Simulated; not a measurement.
NaHg₂: several calculations on one system

**1. Vibrations**

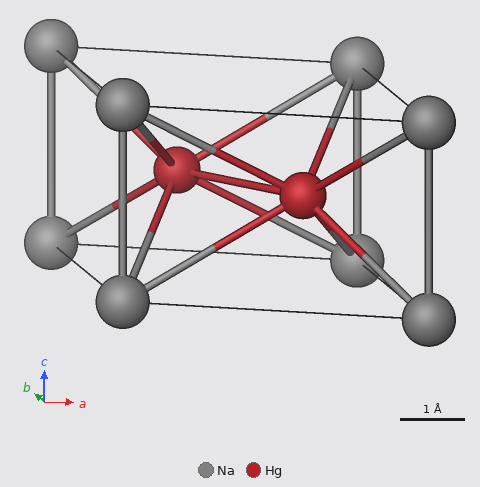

Phonons of solid NaHg2 at 0.98 times its rest volume, space group P6/mmm (No. 191), at the zone centre. A ball-and-stick model of the cell of the calculation, seen slightly off an axis.

Computed with an electronic-structure code, DFT PBEsol, scalar-relativistic, plane waves, PAW. Settings: plane-wave cutoff 420 eV; k-point mesh 12 × 12 × 14; occupations fermi dirac; smearing width 0.15 eV; no spin polarisation.

The frequencies depend somewhat on the k-mesh and the smearing.

### Give the spectrum at this point.

The calculation's cell holds 3 atoms, so there are 6 optical modes, in 4 levels. The optical modes span B₁g + E₂g + A₂u + E₁u. No level is unstable.

| level | symmetry | frequency (cm⁻¹) | activity |
| --- | --- | --- | --- |
| 1 | B₁g | 31 | silent |
| 2 | E₂g | 98 | Raman-active |
| 3 | A₂u | 107 | infrared-active |
| 4 | E₁u | 138 | infrared-active |

The crystal is a metal, so free carriers screen the infrared response.

The modes drawn as arrows (one member of each degenerate set):

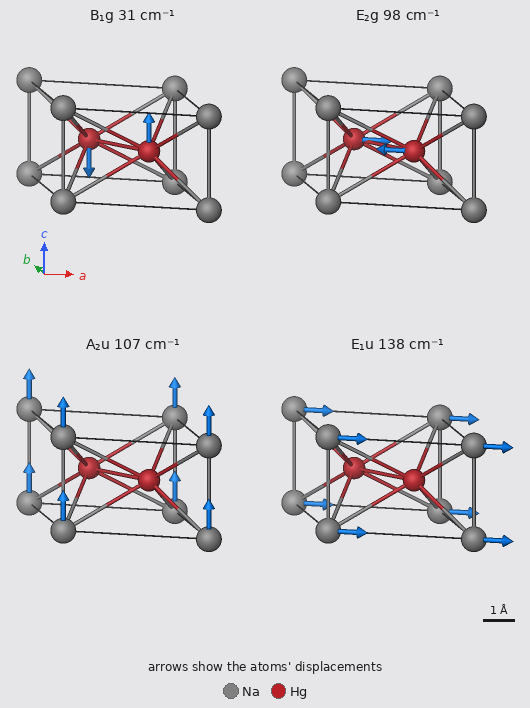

**2. Softest mode**

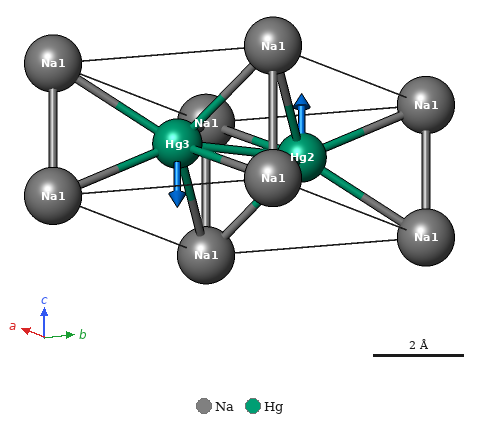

The lowest optical mode of crystalline NaHg₂, space group P6/mmm (No. 191), at the zone centre. The blue arrows give the relative displacements of the atoms. Style: ball-and-stick. Shown: the cell of the calculation, from a free direction.

All numbers below come from DFT PBEsol, scalar-relativistic, plane waves, PAW. Settings: plane-wave cutoff 420 eV; k-point mesh 12 × 12 × 14; occupations fermi dirac; smearing width 0.15 eV; no spin polarisation.

The frequencies depend somewhat on the k-mesh and the smearing.

**Is the structure stable against all modes at this point?**

Yes: this softest mode has a real frequency, and so have all others here. That speaks for this wave vector alone: the rest of the zone wasn't checked in this run. This is the B₁g mode at 30 cm⁻¹, the lowest optical level, silent by symmetry (neither infrared- nor Raman-active). The Na atoms stay at rest; all motion is along c; atoms of one kind move against one another, with no net shift of their sublattice.

**3. Softest mode**

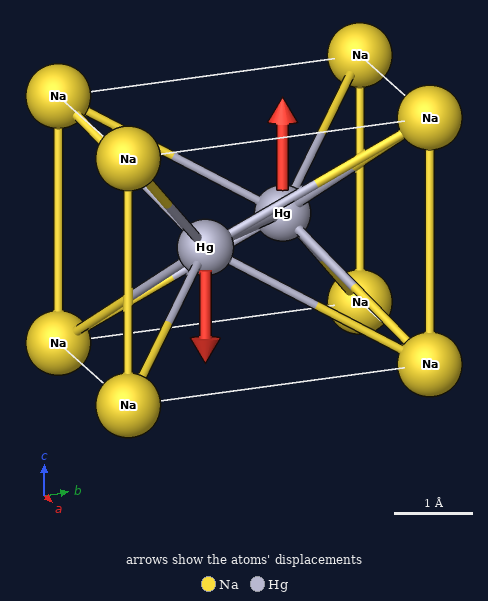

The lowest optical mode of crystalline NaHg2 at 1.02 times its rest volume, space group P6/mmm (No. 191), at the zone centre. The red arrows give the relative displacements of the atoms. A ball-and-stick model of the cell of the calculation, seen slightly off an axis.

All numbers below come from DFT PBEsol, scalar-relativistic, plane waves, PAW. Set-up: plane-wave cutoff 420 eV; k-point mesh 12 × 12 × 14; occupations fermi dirac; smearing width 0.15 eV; no spin polarisation.

The frequencies depend somewhat on the k-mesh and the smearing.

Is this crystal at a minimum with respect to the drawn distortion?

Yes: this softest mode has a real frequency, and so have all others here. That speaks for this wave vector alone: the rest of the zone wasn't checked in this run. This is the B₁g mode at 30 cm⁻¹, the lowest optical level, silent by symmetry (neither infrared- nor Raman-active). The Na atoms stay at rest; all motion is along c; atoms of one kind move against one another, with no net shift of their sublattice.

Cost: 3 timed runs behind this (PBEsol phonon) took 5.1 to 5.4 min of wall time each, on one thread of Arm Neoverse V1. Launch command: `dft run input.yaml --threads 1 --pin off --max-ram 3072MiB --backend cpu --events-out ev --progress --plain --runs-dir out`. The hosts were shared, so the times are rough. The program was a development build.
